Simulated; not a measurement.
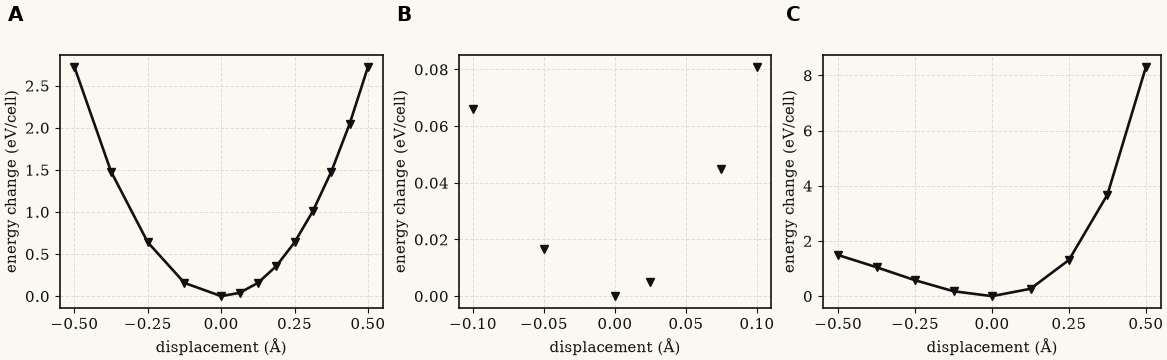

Each panel shows the energy change against displacement for one of these solids: AlGaN₂, P-4m2 (No. 115), 10.9 Å³/atom, moved element N, direction [0.0, -0.82932, -0.55877]; SiC, F-43m (No. 216), 10.3 Å³/atom, moved element Si, direction [0.0, -0.70711, -0.70711]; ZnO, P6_3mc (No. 186), 11.9 Å³/atom, moved element Zn, direction [-0.82313, -0.47523, -0.31083].

Computed with an electronic-structure code: all atoms of one element of a crystal moved along a line, all else fixed, by plane-wave density functional theory with PAW datasets, free energies less that of the undisturbed cell, pressure positive in compression; scalar-relativistic. Level: r2SCAN, no spin polarisation.

**Which panel belongs to which solid?**

A is SiC (energy change from 0.00 eV/cell to 2.72 eV/cell); B is ZnO (energy change from 0.0000 eV/cell to 0.0809 eV/cell); C is AlGaN₂ (energy change from 0.00 eV/cell to 8.31 eV/cell).

For SiC, limits of the calculation: gap closes along the scan on a mesh chosen for the insulator; reference crystal is not relaxed.

For ZnO, limits of the calculation: reference crystal is not relaxed.

Cost: 24 of the runs behind this (r2SCAN single point; inputs of 2 to 4 atoms) took 1.6 s to 3.6 min of wall time each (median 52 s), on one thread of Intel Xeon 6975P-C (Granite Rapids) or Intel Xeon at 2.5 GHz (Skylake/Cascade Lake). The hosts were shared with other jobs. The program was a development build.
